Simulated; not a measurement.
WC: single-point calculation

System: WC (Imm2, 2 atoms in the cell).
Method: DFT PBEsol, scalar-relativistic, plane waves, PAW, no spin polarisation.

The structure derives from a Materials Project entry. It belongs to a series of runs on one base structure; here: all W atoms moved +0.188 Å, as atom 1 towards its neighbour atom 1 (W) at 3.101 A. Figures and captions count atoms from 1; the log counts them from 0 in places.

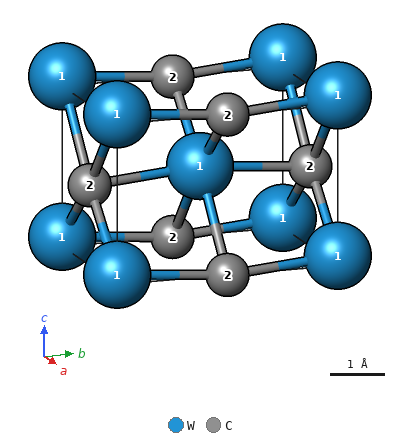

Figure 1. The structure as given in the input (ball-and-stick view of the cell 2 times as large as that of the calculation, set on its symmetry axes, seen slightly off an axis; atoms are numbered from 1 in the order of the input). An atom can appear more than once, as a periodic image.

The input:
```yaml
crystal:
  lattice:
    - [0.0, 2.192684, 2.192684]
    - [2.192684, 0.0, 2.192684]
    - [2.192684, 2.192684, 0.0]
  atoms:
    - { symbol: W, position: [-0.060465859, 0.0, 0.0] }
    - { symbol: C, position: [0.5, 0.5, 0.5] }
basis:
  ecutwfc: 420
kpoints:
  mp_grid: { grid: [18, 18, 18] }
hamiltonian:
  xc: pbesol
scf:
  occupations: { method: gaussian, width: 0.15 }
output:
  forces: true
  stress: true
  eigenvalues: true
  write_density: true
  write_potential: true
  elf: true
  volumetric_format: npy
```

Machine: 1 thread of AMD EPYC (Zen 5), 32 GiB of memory available, shared host.

Launch command:
```bash
dft run input.yaml --threads 1 --pin off --max-ram 2560MiB --backend cpu --events-out ev --progress --plain --runs-dir out
```

Log:
```
Engine: dft, x86_64-unknown-linux-gnu
Pseudopotentials: kind: paw
Pseudopotential: W, paw, valence charge 14, recommended cutoff 420 eV (normal), W.paw
Pseudopotential: C, paw, valence charge 4, recommended cutoff 420 eV (normal), C.paw
Functional definition: PBEsol
  exchange = pbesol_x
  correlation = pbesol_c
Crystal: 2 atoms, lattice volume = 21.084 Å³
Basis set: ecut = 420 eV, 411 PW (Γ), exchange–correlation on 48×48×48 points (8 copies of the dense FFT grid, shifted against one another)
Bands: 13, of which v1, the nominal top of the filled ones, is band 9 counted from 1 (8 counted from 0)
Symmetry: 4 space group operations
Space group: Imm2 (ITA 44), of the structure as read, at distance tolerance 2.8e-5 Å
k-points: 865 of 5832 (time reversal used)
Non-local potential: W, projectors of the file, l = 0: 3, l = 1: 2, l = 2: 2, l = 3: 1
Non-local potential: C, projectors of the file, l = 0: 2, l = 1: 2, l = 2: 1
PAW form: soft (Blöchl's): semilocal exchange-correlation on the pseudo side does not see the compensation charge
PAW frozen core: W, regenerated for the run's functional, and the local potential with it (the file was generated under x = pbe(κ = 0.804, μ = 0.2195149727645171), c = pbe(β = 0.06672455060314922))
PAW frozen core: C, regenerated for the run's functional, and the local potential with it (the file was generated under x = pbe(κ = 0.804, μ = 0.2195149727645171), c = pbe(β = 0.06672455060314922))
PAW one-centre angular grid: W, 590 points (default); XC on 64 Gauss nodes
PAW one-centre angular grid: C, 110 points (default); XC on 64 Gauss nodes
Initial density: superposition of atomic densities (neutral atoms: chi_scale 0, normalization atom), corrected by the library's trained network
Initial wavefunctions: pseudopotential atomic-orbital guess
Functional: x = pbesol(κ = 0.804, μ = 0.12345679012345678), c = pbesol(β = 0.046)
SCF iter   1: F=—  HF=-10502.695721 eV  |F-HF|=—  |Δ(HF+E_count)|=         —  Δρ=8.24e-3  dr2=1.31e-2  ethr=1.77e-3  ⟨swp⟩=5.0  Hψ=53678  notcnv=0
preconditioner: auto → none  [metal: Δε(μ)=0.007 eV  Ē_g=9.787 eV  σ=0.150 eV  W_gap=0.03  n_scr=8 (ndim 8)  ℏωp=25.6 eV  f_vac=0.000  D(μ)=0.99/eV (n_scr^D=14)  sad-step TF]
SCF iter   2: F=—  HF=-10502.694430 eV  |F-HF|=—  |Δ(HF+E_count)|=   1.29e-3  Δρ=5.12e-3  dr2=5.50e-3  ethr=7.25e-5  ⟨swp⟩=1.0  Hψ=18165  notcnv=0
SCF iter   3: F=—  HF=-10502.693340 eV  |F-HF|=—  |Δ(HF+E_count)|=   1.09e-3  Δρ=5.04e-4  dr2=3.56e-5  ethr=3.06e-5  ⟨swp⟩=2.0  Hψ=14281  notcnv=0
SCF iter   4: F=—  HF=-10502.693322 eV  |F-HF|=—  |Δ(HF+E_count)|=   1.78e-5  Δρ=1.19e-4  dr2=1.59e-6  ethr=1.98e-7  ⟨swp⟩=2.0  Hψ=18041  notcnv=0
iter 5 did not close the SCF: its close was put off for the readings that it lacked (scf_convergence_deferred on its scf_iter line)
SCF iter   5: F=-10502.693322 eV  HF=-10502.693322 eV  |F-HF|=5.53e-8  |Δ(HF+E_count)|=   6.61e-8  Δρ=2.41e-5  dr2=8.75e-8  ethr=8.84e-9  ⟨swp⟩=2.4  Hψ=16804  notcnv=0
SCF iter   6: F=-10502.693322 eV  HF=-10502.693322 eV  |F-HF|=2.44e-9  |Δ(HF+E_count)|=   2.58e-8  Δρ=5.28e-6  dr2=3.74e-9  ethr=4.86e-10  ⟨swp⟩=6.2  Hψ=68909  notcnv=0
SCF 1 converged in 6 iterations: F = -10502.693322 eV  dr2 = 3.74e-9
  greatest PAW one-centre occupation: 1.000 electrons in one spin orbital (limit 2), on the W atom at site 0 (counted from 0), in its partial waves of l = 0
```

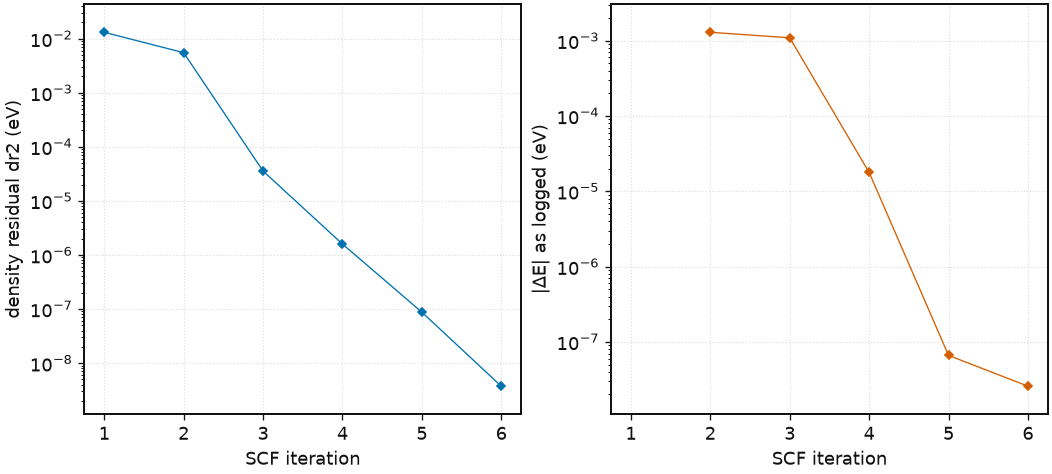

Figure 2. Convergence of the self-consistent field: density residual dr2 and size of the energy change against the SCF iteration. The residual falls at every step.

```
SCF converged after 6 iterations
Free energy (F): -10502.693322 eV
Harris-Foulkes:  -10502.693322 eV  (|F-HF|=2.44e-9)
Internal energy: -10502.682041 eV  (E = F + TS)
E sigma→0 (E₀):  -10502.687681 eV
Entropy (-TS):   -0.011280 eV (-5.640 meV/atom)
Fermi energy:    21.522305 eV
--- Per-component energies (eV) ---
  E_band       = -64.054007
  E_kinetic    = 541.852972
  E_local      = -669.025533  (includes V_loc(G=0)·N_el)
  E_nonlocal   = 29.292683
  E_hartree    = 233.415735
  E_xc         = -313.953930
  E_vxc        = -299.317204  (∫ρ·V_xc dr)
  E_paw        = -8531.128570  (= ΣΔE_a)
  E_vpaw       = -133.687343  (= ΣTr[D̂ρ^β])
  E_aug_tail   = -0.000056  (compensation charges beyond the density's cutoff)
  E_ewald      = -1793.378235
  E_core_change = 0.242893  (= ΣΔE_core)
  E_smearing   = -0.011280  (= −TS)
  E_closure    = -0.000000  (closes the sum)
  Σ components = -10502.693322   (vs F -10502.693322, Δ=0.00e0)
--- Forces (eV/Å), atoms counted from 1 ---
  atom   1  W      0.00000000     0.99777306     0.99777306
  atom   2  C      0.00000000    -0.99776286    -0.99776286
  max |Σ_I F_I| component: 1.02e-5 eV/Å
--- Stress (GPa, compression-positive) ---
      -10.512047       0.000000      -0.000000
        0.000000      -1.602395      -1.276931
       -0.000000      -1.276931      -1.602395
  P = ⅓ Tr σ = -4.5723 GPa (-45.723 kbar)
--- Band table (eV; the first three rows and the last of 865) ---
  k-point 0: bands = ["-53.6565", "-17.7108", "-17.7049", "-17.6873", "5.8554", "18.0845", "18.2050", "18.8408", "19.0292", "20.2128", "21.4018", "22.0669", "22.4047"]
  k-point 1: bands = ["-53.6554", "-17.7265", "-17.7066", "-17.6929", "5.9432", "17.7370", "18.2160", "18.7181", "19.1679", "19.9049", "21.1475", "22.4391", "23.0673"]
  k-point 2: bands = ["-53.6521", "-17.7783", "-17.7124", "-17.7014", "6.2015", "17.0652", "17.9193", "18.5039", "19.2656", "19.6190", "20.9663", "23.4658", "24.0880"]
  k-point 864: bands = ["-53.6066", "-18.0936", "-18.0819", "-17.8949", "9.0437", "14.8768", "15.5077", "16.1032", "21.6399", "21.9278", "23.9091", "25.5519", "26.5364"]
```

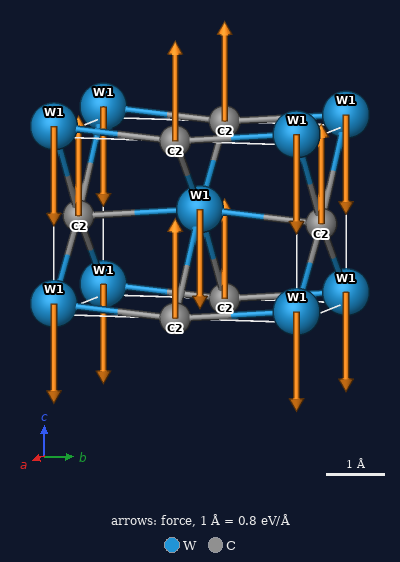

Figure 3. Forces on the atoms as orange arrows (ball-and-stick view of the cell 2 times as large as that of the calculation, set on its symmetry axes, seen slightly off an axis; atoms are numbered from 1 in the order of the input). The largest act on W1 (1.41 eV/Å); C2 (1.41 eV/Å). The geometry is not a stationary point of this energy.

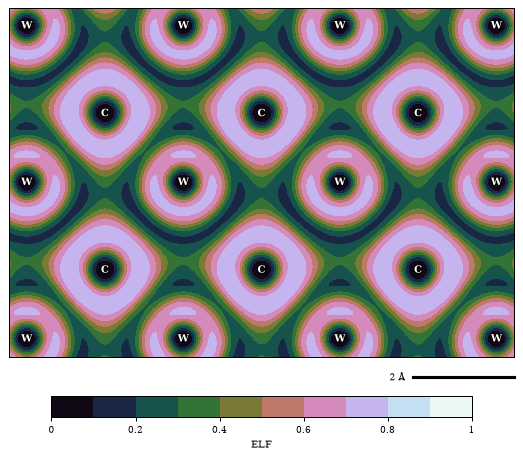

Figure 4. Electron localisation function on the (010) plane of the conventional cell. Atoms in the plane: W and C. W–C (2.06 Å): the ELF is about 0.30 at the midpoint. W–C (2.33 Å): the ELF is about 0.20 at the midpoint. The strong features right at W lie inside the PAW spheres (semicore, d or f shells) and say nothing about bonding. The plotted fields are those of the smooth pseudo-waves, so they aren't physical inside the PAW spheres.

Key numbers:

| quantity | value |
| --- | --- |
| outcome | converged |
| space group (tolerance 0.01 Å) | Imm2 (44) |
| electrons treated | 18 |
| free energy | −10502.6933 eV |
| Fermi energy | 21.522 eV |
| gap on the k-point mesh | none (metallic) |
| pressure | −4.57 GPa |
| largest force (length of the vector) | 1.411 eV/Å |
| wall time | 10 s |
| peak memory | 0.62 GiB |

Notes:

Spin–orbit coupling is left out, which matters for W.
